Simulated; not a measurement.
The cell of CsCeHgSe$_{3}$ (Cmcm, No. 63). Origin of the cell: the geometry relaxed with DFT, PAW plane waves, pbe.

```
CELL_PARAMETERS angstrom
4.45521 0.00000 0.00000
0.00000 16.32175 0.00000
0.00000 0.00000 11.38564
ATOMIC_POSITIONS crystal
Hg 0.50000 0.96136 0.25000
Hg 0.00000 0.53864 0.75000
Ce 0.00000 0.00000 0.00000
Ce 0.00000 0.00000 0.50000
Cs 0.00000 0.74633 0.25000
Cs 0.50000 0.75367 0.75000
Se 0.50000 0.88085 0.04785
Se 0.00000 0.61915 0.54785
Se 0.00000 0.61915 0.95215
Se 0.50000 0.88085 0.45215
Se 0.50000 0.56334 0.25000
Se 0.00000 0.93666 0.75000
Hg 0.00000 0.46136 0.25000
Hg 0.50000 0.03864 0.75000
Ce 0.50000 0.50000 0.00000
Ce 0.50000 0.50000 0.50000
Cs 0.50000 0.24633 0.25000
Cs 0.00000 0.25367 0.75000
Se 0.00000 0.38085 0.04785
Se 0.50000 0.11915 0.54785
Se 0.50000 0.11915 0.95215
Se 0.00000 0.38085 0.45215
Se 0.00000 0.06334 0.25000
Se 0.50000 0.43666 0.75000
```

Bond valence s = exp((R0 − d)/b), R0 fitted to published crystal structures with b = 0.37 Å; R0 in Å: Hg2+–Se 2.397; Ce3+–Se 2.743; Cs+–Se 2.967.

**Calculate the bond-valence sums (anions within 5 Å).**

```tsv
site	x, y, z	formal valence	bond-valence sum	difference
Hg1	0.500, 0.961, 0.250	+2	1.73	-0.27
Ce1	0.000, 0.000, 0.000	+3	2.89	-0.11
Cs1	0.000, 0.746, 0.250	+1	0.72	-0.28
Se1	0.500, 0.881, 0.048	−2	1.72	-0.28
Se2	0.500, 0.563, 0.250	−2	1.89	-0.11
```

The global instability index (root mean square of the differences over all atoms) is 0.23 v.u.: above 0.2, which by the usual rule of thumb marks a strained structure, or a parameter that doesn't suit the bond. Cells relaxed with PBE tend to have slightly long bonds, which would lower such sums; a cell held at other lengths needn't follow.

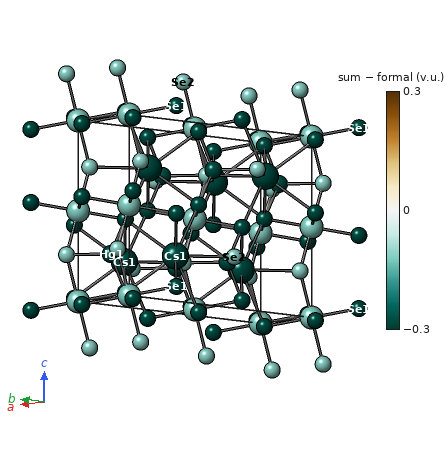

Atoms coloured by sum less the size of the formal valence, view from a free direction.

The run behind this (12 atoms in its input) took 4.3 min (wall time) on 2 threads of Arm Neoverse V1, with a peak memory of 1.2 GiB. Command: `dft run input.yaml --threads 2 --pin off --max-ram 2560MiB --backend cpu --events-out ev --progress --plain --runs-dir out`. The host was shared, and the program was a development build.
